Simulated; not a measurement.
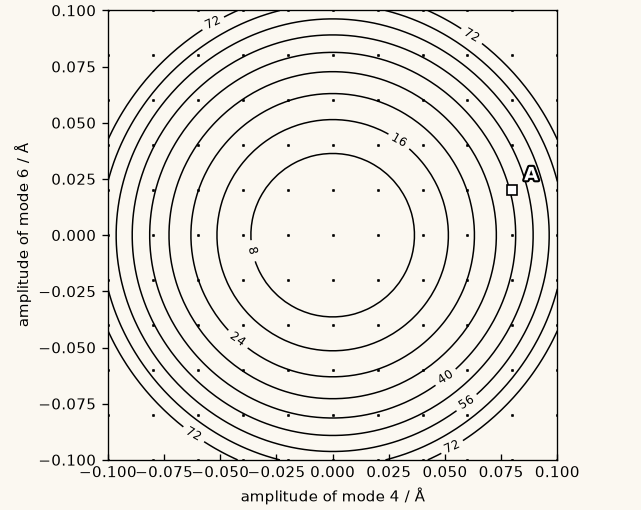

AlNi (P4/mmm, No. 123; 2 atoms in the cell). The energy is mapped over two normal modes frozen in (zone-centre modes of the 2-atom cell of this scan). The first coordinate is: amplitude of mode 4 (289 cm⁻¹), largest displacement; the second: amplitude of mode 6 (289 cm⁻¹), largest displacement. Nothing is relaxed (the cell and all other modes fixed). Grid: 11 × 11 points; 36 points were computed and 85 follow by symmetry. Points are written as (first, second). All energies are given in meV per cell relative to the lowest grid point. The runs have no spin polarisation; a magnetic state may lie lower. All numbers below come from an electronic-structure code, DFT PBE, scalar-relativistic, plane waves, PAW. Settings: cutoff 520 eV, k-mesh 16×16×16, gaussian smearing 0.15 eV, no spin polarisation.

Drawn: contour lines labelled in meV (none above 72), dots at the grid points, the point A. Between grid points the surface is interpolated.

> Is A at rest? If not, where is it pushed?

A, at (0.08 Å, 0.02 Å), is not a stationary point. The computed force is 970 meV for each Å towards smaller values of the first coordinate and 250 meV for each Å towards smaller values of the second coordinate.

PAW datasets: the set soft_1.

Timing: the run behind this (2 atoms in its input) took 13 min (wall time) on 4 threads of Arm Neoverse V1. Launch command: `dft run input.yaml --threads 4 --pin off --max-ram 8192MiB --backend cpu --events-out ev --progress --plain --runs-dir out`. The host was shared with other jobs. The program was a development build.
